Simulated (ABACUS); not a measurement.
## Tune calculation of SnSb (part 2 of 2)

Continued. System: SnSb (Fm-3m, 2 atoms in the cell). Method: Kohn-Sham DFT of a periodic cell, LDA, PseudoDojo NC SR 0.4.1 LDA standard, no spin polarisation (ABACUS 3.10.1); cutoff 1360.57 eV, 7×7×7 k-mesh, Gaussian smearing of 0.1 eV. The structure derives from an entry of the Crystallography Open Database. It belongs to a series of runs on one base structure; here: mixing_gg0: 0.5.

Geometry of the input (Å; fractional positions):
```
0.0000  3.0650  3.0650
3.0650  0.0000  3.0650
3.0650  3.0650  0.0000
Sb 0.5000  0.5000  0.5000
Sn 0.0000  0.0000  0.0000
```

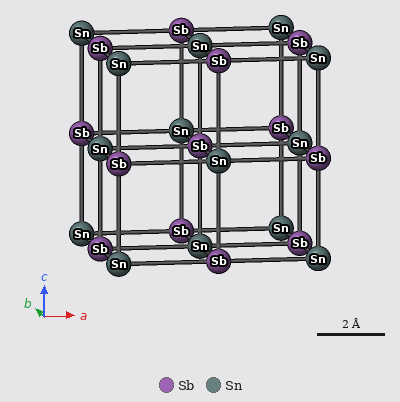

**Figure 1.** The input geometry (ball-and-stick view of the cell 4 times as large as that of the calculation, set on its symmetry axes, seen slightly off an axis).

Log, continued:
```
 LCAO ALGORITHM --------------- ION=   1  ELEC=   2--------------------------------

 Density error is 0.00736268361759
----------------------------------------------------------
     Energy           Rydberg                 eV
----------------------------------------------------------
 E_KohnSham     -338.5947989654      -4606.8185790943
 E_Harris       -338.6497205958      -4607.5658262114
 E_Fermi        0.7403102771         10.0724380561
----------------------------------------------------------

 LCAO ALGORITHM --------------- ION=   1  ELEC=   3--------------------------------

 Density error is 0.00472288284576
----------------------------------------------------------
     Energy           Rydberg                 eV
----------------------------------------------------------
 E_KohnSham     -338.5951453061      -4606.8232913013
 E_Harris       -338.5514272218      -4606.2284762494
 E_Fermi        0.7377929208         10.0381876668
----------------------------------------------------------

 LCAO ALGORITHM --------------- ION=   1  ELEC=   4--------------------------------

 Density error is 0.00020318075411
----------------------------------------------------------
     Energy           Rydberg                 eV
----------------------------------------------------------
 E_KohnSham     -338.5953739067      -4606.8264015718
 E_Harris       -338.5985487456      -4606.8695974708
 E_Fermi        0.7392287596         10.0577232560
----------------------------------------------------------

 LCAO ALGORITHM --------------- ION=   1  ELEC=   5--------------------------------

 Density error is 2.80563376342e-05
----------------------------------------------------------
     Energy           Rydberg                 eV
----------------------------------------------------------
 E_KohnSham     -338.5953741787      -4606.8264052724
 E_Harris       -338.5948281384      -4606.8189760131
 E_Fermi        0.7391923792         10.0572282756
----------------------------------------------------------

 LCAO ALGORITHM --------------- ION=   1  ELEC=   6--------------------------------

 Density error is 3.29597406672e-06
----------------------------------------------------------
     Energy           Rydberg                 eV
----------------------------------------------------------
 E_KohnSham     -338.5953741793      -4606.8264052808
 E_Harris       -338.5953492302      -4606.8260658305
 E_Fermi        0.7392034015         10.0573782417
----------------------------------------------------------

 LCAO ALGORITHM --------------- ION=   1  ELEC=   7--------------------------------

 Density error is 4.38822308078e-07
----------------------------------------------------------
     Energy           Rydberg                 eV
----------------------------------------------------------
 E_KohnSham     -338.5953741793      -4606.8264052802
 E_Harris       -338.5953756381      -4606.8264251289
 E_Fermi        0.7392047120         10.0573960716
----------------------------------------------------------

 LCAO ALGORITHM --------------- ION=   1  ELEC=   8--------------------------------

 Density error is 1.91215182847e-08
----------------------------------------------------------
     Energy           Rydberg                 eV
----------------------------------------------------------
 E_KohnSham     -338.5953741793      -4606.8264052808
 E_KS(sigma->0) -338.5949488103      -4606.8206178379
 E_Harris       -338.5953741260      -4606.8264045560
 E_band         -18.1815181250       -247.3722447898
 E_one_elec     -123.1329019688      -1675.3090780516
 E_Hartree      78.9133837295        1073.6716671811
 E_xc           -88.2363323528       -1200.5168906191
 E_Ewald        -206.1386728491      -2804.6605289053
 E_entropy(-TS) -0.0008507381        -0.0115748860
 E_descf        0.0000000000         0.0000000000
 E_exx          0.0000000000         0.0000000000
 E_Fermi        0.7392046521         10.0573952563
----------------------------------------------------------

 charge density convergence is achieved
 final etot is -4606.8264053 eV
 EFERMI = 10.057395256 eV

 STATE ENERGY(eV) AND OCCUPATIONS    NSPIN == 1
 1/20 kpoint (Cartesian) = 0.0000 0.0000 0.0000 (1628 pws)
       1       -18.4458     0.00583090
       2       -18.4458     0.00583090
       3       -18.4315     0.00583090
       4       -18.4315     0.00583090
       5       -18.4315     0.00583090
       6       -11.0583     0.00583090
       7       -11.0583     0.00583090
       8       -11.0456     0.00583090
       9       -11.0456     0.00583090
      10       -11.0456     0.00583090
      11       -1.64590     0.00583090
      12        7.50383     0.00583090
      13        9.33500     0.00583090
      14        9.33500     0.00583090
      15        9.33500     0.00583090
      16        14.7064        0.00000
      17        14.7064        0.00000
      18        14.7064        0.00000
      19        15.6592        0.00000

 2/20 kpoint (Cartesian) = 0.023305 0.023305 0.023305 (1629 pws)
       1       -18.4453      0.0466472
       2       -18.4453      0.0466472
       3       -18.4307      0.0466472
       4       -18.4306      0.0466472
       5       -18.4306      0.0466472
       6       -11.0608      0.0466472
       7       -11.0608      0.0466472
       8       -11.0448      0.0466472
       9       -11.0439      0.0466472
      10       -11.0439      0.0466472
      11       -1.42263      0.0466472
      12        6.14144      0.0466472
      13        9.36492      0.0466472
      14        9.36492      0.0466472
      15        10.2028    0.000927847
      16        13.7311        0.00000
      17        13.7311        0.00000
      18        13.9784        0.00000
      19        15.9200        0.00000

 3/20 kpoint (Cartesian) = 0.046609 0.046609 0.046609 (1633 pws)
       1       -18.4444      0.0466472
       2       -18.4444      0.0466472
       3       -18.4294      0.0466472
       4       -18.4287      0.0466472
       5       -18.4287      0.0466472
       6       -11.0668      0.0466472
       7       -11.0668      0.0466472
       8       -11.0440      0.0466472
       9       -11.0399      0.0466472
      10       -11.0399      0.0466472
      11      -0.759237      0.0466472
      12        4.12775      0.0466472
      13        9.52488      0.0466472
      14        9.52488      0.0466472
      15        10.8687        0.00000
      16        12.2911        0.00000
      17        12.2911        0.00000
      18        12.7886        0.00000
      19        16.8165        0.00000

 4/20 kpoint (Cartesian) = 0.069914 0.069914 0.069914 (1621 pws)
       1       -18.4439      0.0466472
       2       -18.4439      0.0466472
       3       -18.4287      0.0466472
       4       -18.4273      0.0466472
       5       -18.4273      0.0466472
       6       -11.0718      0.0466472
       7       -11.0718      0.0466472
       8       -11.0437      0.0466472
       9       -11.0367      0.0466472
      10       -11.0367      0.0466472
      11       0.225130      0.0466472
      12        2.39090      0.0466472
      13        9.85676      0.0465411
      14        9.85676      0.0465411
      15        11.2166        0.00000
      16        11.2225        0.00000
      17        11.2225        0.00000
      18        11.8871        0.00000
      19        18.7373        0.00000

 5/20 kpoint (Cartesian) = 0.0000 0.0000 0.046609 (1630 pws)
       1       -18.4452      0.0349854
       2       -18.4452      0.0349854
       3       -18.4317      0.0349854
       4       -18.4298      0.0349854
       5       -18.4298      0.0349854
       6       -11.0654      0.0349854
       7       -11.0570      0.0349854
       8       -11.0463      0.0349854
       9       -11.0427      0.0349854
      10       -11.0427      0.0349854
      11       -1.34705      0.0349854
      12        6.16552      0.0349854
      13        8.79271      0.0349854
      14        8.79271      0.0349854
      15        11.2044        0.00000
      16        12.0750        0.00000
      17        14.8078        0.00000
      18        14.9550        0.00000
      19        14.9550        0.00000

 6/20 kpoint (Cartesian) = 0.023305 0.069914 0.023305 (1633 pws)
       1       -18.4448       0.139942
       2       -18.4445       0.139942
       3       -18.4313       0.139942
       4       -18.4282       0.139942
       5       -18.4281       0.139942
       6       -11.0719       0.139942
       7       -11.0591       0.139942
       8       -11.0463       0.139942
       9       -11.0396       0.139942
      10       -11.0389       0.139942
      11      -0.831974       0.139942
      12        4.77112       0.139942
      13        8.51483       0.139942
      14        8.77610       0.139942
      15        10.0865      0.0475977
      16        12.7264        0.00000
      17        14.2749        0.00000
      18        14.4059        0.00000
      19        14.8219        0.00000

[... levels at 14 further k points ...]

 correction force for each atom along direction 1 is -1.12697e-13
 correction force for each atom along direction 2 is 3.70149e-14
 correction force for each atom along direction 3 is -6.66845e-14
------------------------------------------------------------------------------------------
 TOTAL-FORCE (eV/Angstrom)
------------------------------------------------------------------------------------------
                       Sb1         0.0000000000         0.0000000000         0.0000000000
                       Sn1         0.0000000000         0.0000000000         0.0000000000
------------------------------------------------------------------------------------------

----------------------------------------------------------------
 TOTAL-STRESS (KBAR)
----------------------------------------------------------------
       -24.5607234135         0.0000000000        -0.0000000000
        -0.0000000000       -24.5607234135         0.0000000000
        -0.0000000000         0.0000000000       -24.5607234135
----------------------------------------------------------------
 TOTAL-PRESSURE: -24.560723 KBAR

 --------------------------------------------
 !FINAL_ETOT_IS -4606.8264052808299311 eV
 --------------------------------------------
```

Standard output:
```
ABACUS
v3.10.1

               Atomic-orbital Based Ab-initio Computation at UStc

 dft_functional readin is: pz
 dft_functional in pseudopot file is: SLAPWNOGXNOGC
 Please make sure this is what you need
 dft_functional readin is: pz
 dft_functional in pseudopot file is: SLAPWNOGXNOGC
 Please make sure this is what you need

%%%%%%%%%%%%%%%%%%%%%%%%%%%%%%%%%%%%%%%%%%%%%%%%%%%%%%%%%%%%%%%%%%%%%%%%%%%%%%%%%%%%%%%%%%%%%%%%%%%%%%%%%
 Warning: the number of valence electrons in pseudopotential > 5 for Sb: [Kr] 4d10 5s2 5p3
 Warning: the number of valence electrons in pseudopotential > 4 for Sn: [Kr] 4d10 5s2 5p2
 Pseudopotentials with additional electrons can yield (more) accurate outcomes, but may be less efficient.
 If you're confident that your chosen pseudopotential is appropriate, you can safely ignore this warning.
%%%%%%%%%%%%%%%%%%%%%%%%%%%%%%%%%%%%%%%%%%%%%%%%%%%%%%%%%%%%%%%%%%%%%%%%%%%%%%%%%%%%%%%%%%%%%%%%%%%%%%%%%

 UNIFORM GRID DIM        : 54 * 54 * 54
 UNIFORM GRID DIM(BIG)   : 27 * 27 * 27
 ---------------------------------------------------------
 Self-consistent calculations for electrons
 ---------------------------------------------------------
 SPIN    KPOINTS         PROCESSORS  THREADS     NBASE
 1       20              4           4           68
 ---------------------------------------------------------
 Use Systematically Improvable Atomic bases
 ---------------------------------------------------------
 ELEMENT ORBITALS        NBASE       NATOM       XC
 Sb      3s3p3d1f-8au    34          1
 Sn      3s3p3d1f-8au    34          1
 ---------------------------------------------------------
 Initial plane wave basis and FFT box
 ---------------------------------------------------------
 -------------------------------------------
 SELF-CONSISTENT :
 -------------------------------------------
 START CHARGE      : atomic
 ITER       ETOT/eV          EDIFF/eV         DRHO
 GV1     -4.60681063e+03   0.00000000e+00   2.1756e-02
 GV2     -4.60681858e+03  -7.95039786e-03   7.3627e-03
 GV3     -4.60682329e+03  -4.71220695e-03   4.7229e-03
 GV4     -4.60682640e+03  -3.11027052e-03   2.0318e-04
 GV5     -4.60682641e+03  -3.70067824e-06   2.8056e-05
 GV6     -4.60682641e+03  -8.36735391e-09   3.2960e-06
 GV7     -4.60682641e+03   5.96287075e-10   4.3882e-07
 GV8     -4.60682641e+03  -6.09434780e-10   1.9122e-08
----------------------------------------------------------------
 TOTAL-STRESS (KBAR)
----------------------------------------------------------------
       -24.5607234135         0.0000000000        -0.0000000000
        -0.0000000000       -24.5607234135         0.0000000000
        -0.0000000000         0.0000000000       -24.5607234135
----------------------------------------------------------------
 TOTAL-PRESSURE: -24.560723 KBAR
```

Key numbers:

| quantity | value |
| --- | --- |
| outcome | converged |
| space group (tolerance 0.01 Å) | Fm-3m (225) |
| electrons treated | 29 |
| free energy | −4606.8264 eV |
| Fermi energy of the self-consistent step | 10.057 eV |
| gap on the k-point mesh | none (metallic) |
| pressure | −2.46 GPa |
| largest force (length of the vector) | under 0.001 eV/Å |

Notes:

Points of doubt noted for this run: home made orbitals.

Hardware used: 4 MPI ranks of Intel Xeon Platinum 8488C (Sapphire Rapids). The host was shared with other jobs.
